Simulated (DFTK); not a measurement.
System: rocksalt AgCl, space group Fm-3m (No. 225), 2 atoms in the primitive cell. The cell is scaled uniformly. DFTK; PBEsol, dojo.nc.sr.pbesol.v0_4_1.standard.upf (PBEsol), no spin polarisation, no spin-orbit coupling, 8×8×8 k mesh, 1116 eV cutoff.

At 20.46 Å³/atom the lowest conduction levels at the points plotted lie 0.73 eV (Γ), 2.16 eV (X), 3.46 eV (K) and 3.91 eV (L) above the valence top at L.

**How does each level move from 19.23 Å³/atom to 21.69 Å³/atom?**

Γ stays within 0.01 eV, X rises by 0.22 eV, K rises by 0.06 eV and L rises by 0.35 eV. Straight lines against ln V have slopes of +0.1 eV at Γ, +1.9 eV at X, +0.5 eV at K and +2.9 eV at L. The lowest is the one at Γ, over the whole range, so among these points the gap stays indirect.

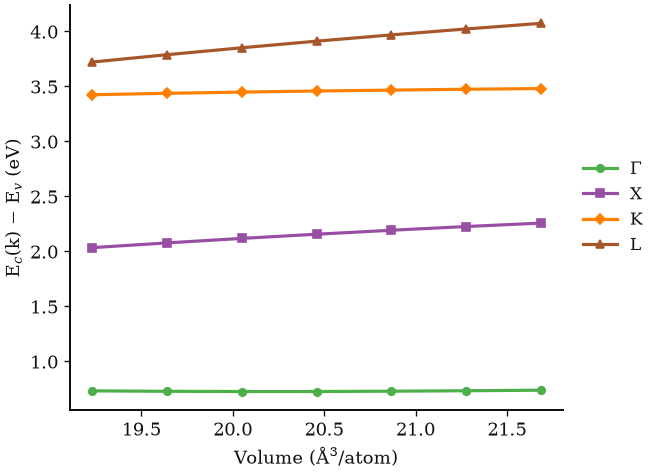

Lowest conduction level at each named k point, counted from the valence-band top at L.

| volume | Γ (eV) | X (eV) | K (eV) | L (eV) | pressure (GPa) |
| --- | --- | --- | --- | --- | --- |
| 19.23 Å³/atom | 0.73 | 2.04 | 3.42 | 3.72 | 3.1 |
| 19.64 Å³/atom | 0.73 | 2.08 | 3.44 | 3.79 | 1.7 |
| 20.05 Å³/atom | 0.73 | 2.12 | 3.45 | 3.85 | 0.4 |
| 20.46 Å³/atom | 0.73 | 2.16 | 3.46 | 3.91 | −0.7 |
| 20.87 Å³/atom | 0.73 | 2.19 | 3.47 | 3.97 | −1.7 |
| 21.28 Å³/atom | 0.73 | 2.23 | 3.48 | 4.02 | −2.6 |
| 21.69 Å³/atom | 0.74 | 2.26 | 3.48 | 4.07 | −3.4 |

LDA, GGA and most meta-GGA functionals understate gaps.

Timing: 7 timed runs behind this (PBEsol single point; inputs of 2 atoms) needed 46 s to 1.7 min of wall time each (median 50 s), on one thread of Intel Xeon 6975P-C (Granite Rapids). Launch command: `julia --threads=1 run.jl`. The hosts were shared with other jobs, which can slow a run.
